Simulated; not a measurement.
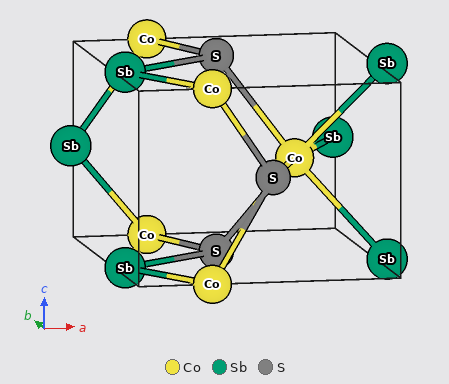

Ball-and-stick drawing of the structure, looking slightly off an axis. The edges of the simulation cell are marked.

```xyz
6
Lattice="4.9097 0.0000 0.0000 0.0000 5.8961 0.0000 0.0000 0.0000 3.6352" Properties=species:S:1:pos:R:3 pbc="T T T"
Co    1.3777    0.0000    0.0000
Co    3.5320    2.9480    1.8176
Sb    0.2023    2.2051    0.0000
Sb    4.7074    5.1532    1.8176
S     2.2290    3.7364    0.0000
S     2.6807    0.7883    1.8176
```

Method used: unnamed code, DFT, PAW plane waves, r2SCAN+U. It ran with wavefunction cutoff 500 eV, k-points on a 4×3×5 grid, Fermi-Dirac smearing of 0.01 eV, U = 1.94 eV and J = 0.66 eV on Co d, collinear spins.

What magnetic order and moments does the run give?

In the lowest state found: antiferromagnetic (within this cell). Site moments: 1 Co +0.5 μB and 1 Co −0.5 μB. The net spin moment of the whole cell is 0.0 μB.

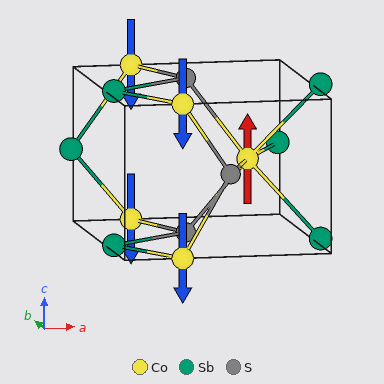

Arrows are the site magnetic moments above 0.25 μB (those induced on non-metal atoms are left out); longer means larger, and red and blue are up and down (without spin-orbit coupling the axis itself is arbitrary).

About the cell: it is a structure as deposited in the Crystallography Open Database, scaled to 102.3 % of the listed volume, and it is unrelaxed. A calculation with the program used it as input.

Run time: the run behind this (6 atoms in its input) took 8 min of wall time on one thread (processor not recorded). The program was a development build.
